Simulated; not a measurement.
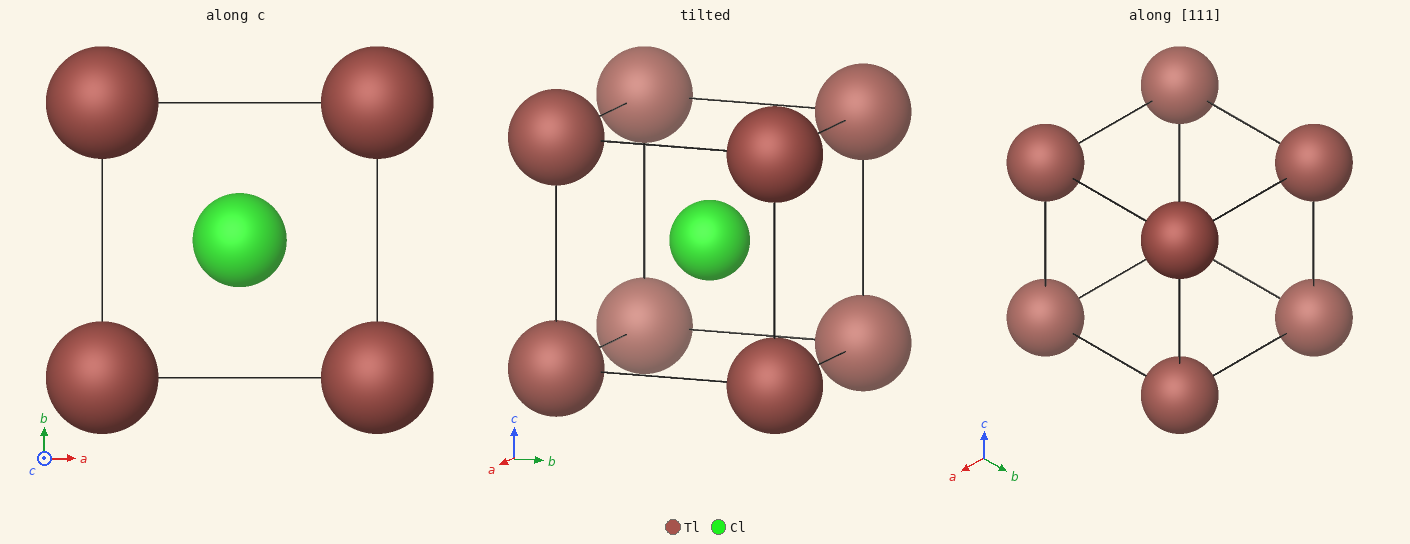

Spheres-only model, viewed along the c axis, slightly off an axis and along [111]. The wireframe shows the conventional unit cell.

Size of the cell: a = 3.834 Å, b = 3.834 Å, c = 3.834 Å, α = 90.00°, β = 90.00°, γ = 90.00°.

**Determine the stoichiometry.**

TlCl. The cell holds 1 Tl, 1 Cl, counting shared atoms by their share.

**Space group?**

Pm-3m (No. 221), with Tl on 1a and Cl on 1b.

**To which structure type does it belong?**

Caesium chloride (CsCl, B2) type.

The initial geometry was a structure as deposited in the Crystallography Open Database. Earlier steps of the study may have refined or changed the cell and positions. It went into a calculation with the program.

The run behind this (2 atoms in its input) needed 14 s (wall time) on one thread (processor not recorded). The program was a development build.
